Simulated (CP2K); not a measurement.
## GaP: 6 runs along one coordinate

System: GaP (F-43m, 2 atoms in the cell).
Method: Kohn-Sham DFT of a periodic cell, r2SCAN, GTH-SCAN with UZH-TZVP basis, no spin polarisation (CP2K 2026.2).

The 6 runs differ only in the geometry, by an even scaling of the cell at fixed fractional positions. The structure derives from an entry of the Crystallography Open Database.

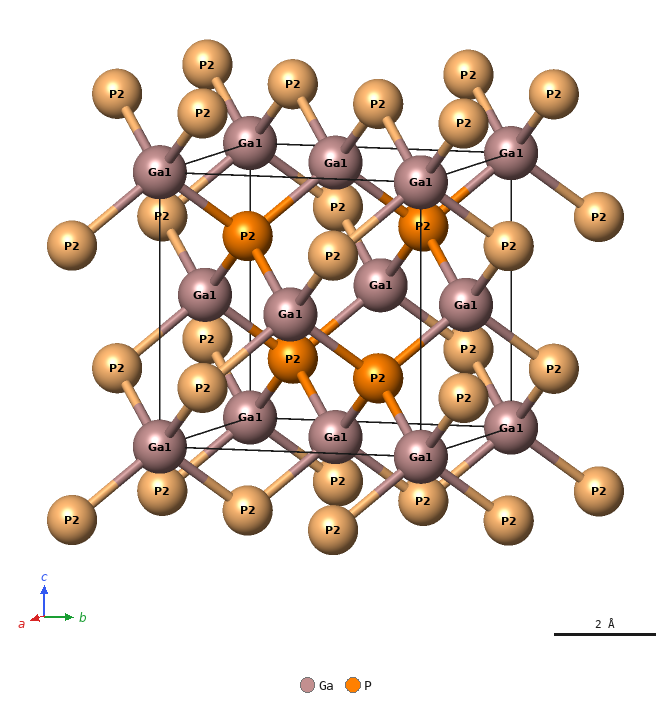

Figure 1. The structure of run 4 (ball-and-stick view of the cell 4 times as large as that of the calculation, set on its symmetry axes, seen slightly off an axis; neighbours outside the cell are drawn fainter; atoms are numbered from 1 in the order of the input). An atom can appear more than once, as a periodic image.

## Input of run 4
```
&GLOBAL
  PROJECT gap_eos
  RUN_TYPE ENERGY_FORCE
  PRINT_LEVEL LOW
&END GLOBAL
&FORCE_EVAL
  METHOD QS
  STRESS_TENSOR ANALYTICAL
  &DFT
    BASIS_SET_FILE_NAME BASIS_MOLOPT_UZH
    POTENTIAL_FILE_NAME POTENTIAL_UZH
    WFN_RESTART_FILE_NAME previous-RESTART.kp
    &MGRID
      CUTOFF 675
      REL_CUTOFF 60
      NGRIDS 5
    &END MGRID
    &QS
      METHOD GPW
      EPS_DEFAULT 1.0E-9
    &END QS
    &KPOINTS
      SCHEME MONKHORST-PACK 8 8 8
      GAMMA_CENTERED T
      SYMMETRY T
      SYMMETRY_BACKEND SPGLIB
    &END KPOINTS
    &SCF
      SCF_GUESS RESTART
      EPS_SCF 1.0E-6
      MAX_SCF 100
      ADDED_MOS 10
      CHOLESKY OFF
      EPS_EIGVAL 1.0E-7
      &DIAGONALIZATION ON
        ALGORITHM STANDARD
      &END DIAGONALIZATION
      &MIXING ON
        METHOD BROYDEN_MIXING
        ALPHA 0.4
        BETA 1.5
        NBUFFER 8
      &END MIXING
      &SMEAR ON
        METHOD FERMI_DIRAC
        ELECTRONIC_TEMPERATURE [K] 580.226
      &END SMEAR
    &END SCF
    &XC
      &XC_FUNCTIONAL
        &MGGA_X_R2SCAN
        &END MGGA_X_R2SCAN
        &MGGA_C_R2SCAN
        &END MGGA_C_R2SCAN
      &END XC_FUNCTIONAL
    &END XC
    &PRINT
      &KPOINTS ON
      &END KPOINTS
      &MULLIKEN ON
      &END MULLIKEN
      &MO ON
        ENERGIES T
        OCCUPATION_NUMBERS T
        &EACH
          QS_SCF 0
        &END EACH
        ADD_LAST NUMERIC
      &END MO
    &END PRINT
  &END DFT
  &SUBSYS
    &CELL
      A 3.8796099999 0.0000000000 0.0000000000
      B 1.9398049999 3.3598408167 0.0000000000
      C 1.9398049999 1.1199469389 3.1676883002
      PERIODIC XYZ
    &END CELL
    &COORD
      SCALED
      Ga  0.0000000000 0.0000000000 0.0000000000
      P   0.7500000000 0.7500000000 0.7500000000
    &END COORD
    &KIND Ga
      BASIS_SET TZVP-MOLOPT-SCAN-GTH-q13
      POTENTIAL GTH-SCAN-q13
    &END KIND
    &KIND P
      BASIS_SET TZVP-MOLOPT-SCAN-GTH-q5
      POTENTIAL GTH-SCAN-q5
    &END KIND
    &PRINT
      &ATOMIC_COORDINATES ON
      &END ATOMIC_COORDINATES
      &CELL ON
      &END CELL
    &END PRINT
  &END SUBSYS
  &PRINT
    &FORCES ON
    &END FORCES
    &STRESS_TENSOR ON
    &END STRESS_TENSOR
  &END PRINT
&END FORCE_EVAL
```

Command:
```bash
OMP_NUM_THREADS=1 cp2k.psmp -i gap_eos.inp -o gap_eos.out
```

Lattice vectors (Å) and fractional positions of run 4:
```
   3.879610    0.000000    0.000000
   1.939805    3.359841    0.000000
   1.939805    1.119947    3.167688
Ga  0.000000  0.000000  0.000000
P   0.750000  0.750000  0.750000
```

Run 2 differs from it as follows:
```diff
-      A 3.8796099999 0.0000000000 0.0000000000
-      B 1.9398049999 3.3598408167 0.0000000000
-      C 1.9398049999 1.1199469389 3.1676883002
+      A 3.8019968890 0.0000000000 0.0000000000
+      B 1.9009984444 3.2926258910 0.0000000000
+      C 1.9009984444 1.0975419637 3.1043174605
```

## Results, with one run withheld

| run | volume per atom (Å³) | free energy per atom, from the lowest run given (meV) | pressure (GPa) | gap on the mesh (eV) |
| --- | --- | --- | --- | --- |
| 1 | 19.026 | 18.17 | 5.82 | 1.84 |
| 2 | 19.431 | ? | ? | ? |
| 3 | 19.836 | 0.00 | 1.54 | 1.91 |
| 4 | 20.645 | 1.69 | −1.79 | 1.93 |
| 5 | 21.050 | 8.15 | −3.31 | 1.87 |
| 6 | 21.455 | 18.26 | −4.67 | 1.72 |

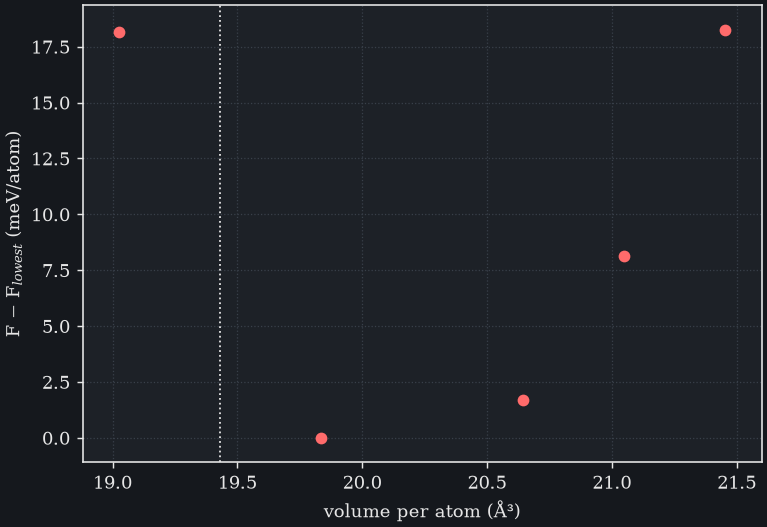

Figure 2. Free energy per atom of the runs given; the dotted line marks run 2.

Estimate the energy of run 2 from the others.

A cubic polynomial in V^(−2/3) (the Birch–Murnaghan form), fitted to the 5 runs given, misses them by at most 0.11 meV per atom. With x = V^(−2/3) − 0.13407 Å⁻², it reads F = −0.83327 − 1250.5 x + 6.6196e+05 x² + 4.0914e+06 x³ (meV per atom). At run 2 it gives 6.30 meV per atom, and the run itself gives 6.39. The slope of the fit gives a pressure −dF/dV of 3.54 GPa there, and the run prints 3.55 GPa. The fit has its minimum at 20.159 Å³ per atom, where V d²F/dV² gives 86.7 GPa: the bulk modulus at this level, since symmetry fixes the shape and the positions. The gap on the mesh lies between 1.72 eV (run 6) and 1.93 eV (run 4); run 2 has 1.87 eV. These are gaps of this functional on this mesh, which can miss the band edges; they aren't the measured gap.

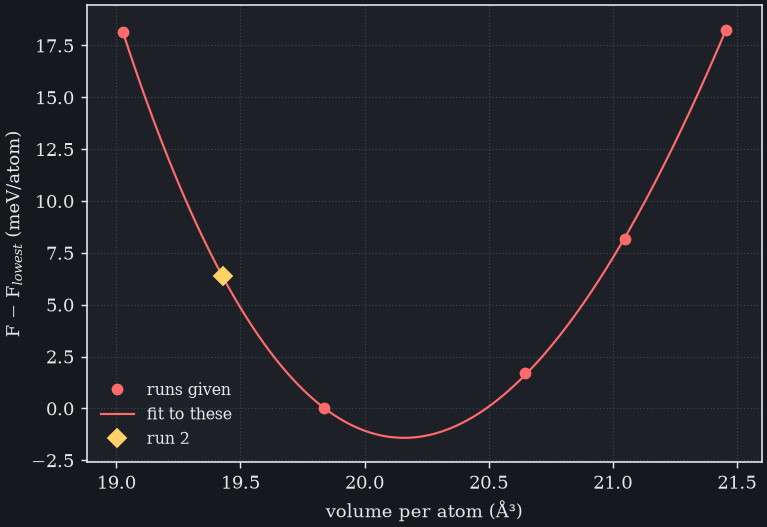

Figure 3. The fit and the withheld run.

## Some lines of the output (run 2)
```
[...]
 MO| E(Fermi):            0.212441 a.u.          5.780826 eV
 MO| Band gap:            0.124494 a.u.          3.387663 eV
 MO| Band gap:            0.175051 a.u.          4.763380 eV
 MO| Band gap:            0.178277 a.u.          4.851155 eV
 MO| Band gap:            0.168111 a.u.          4.574522 eV
 MO| Band gap:            0.182384 a.u.          4.962918 eV
 MO| Band gap:            0.183869 a.u.          5.003317 eV
 MO| Band gap:            0.184764 a.u.          5.027692 eV
 MO| Band gap:            0.162921 a.u.          4.433301 eV
 MO| Band gap:            0.186278 a.u.          5.068882 eV
 MO| Band gap:            0.217446 a.u.          5.917006 eV
 MO| Band gap:            0.241553 a.u.          6.572984 eV
 MO| Band gap:            0.243335 a.u.          6.621471 eV
 MO| Band gap:            0.214819 a.u.          5.845535 eV
```

Run times: 6 timed runs behind this (r2SCAN single point; inputs of 2 atoms) took 63 to 70 s of wall time each (median 64 s), on one thread of AMD EPYC 9R45 (Zen 5). The hosts were shared, so the times are rough.
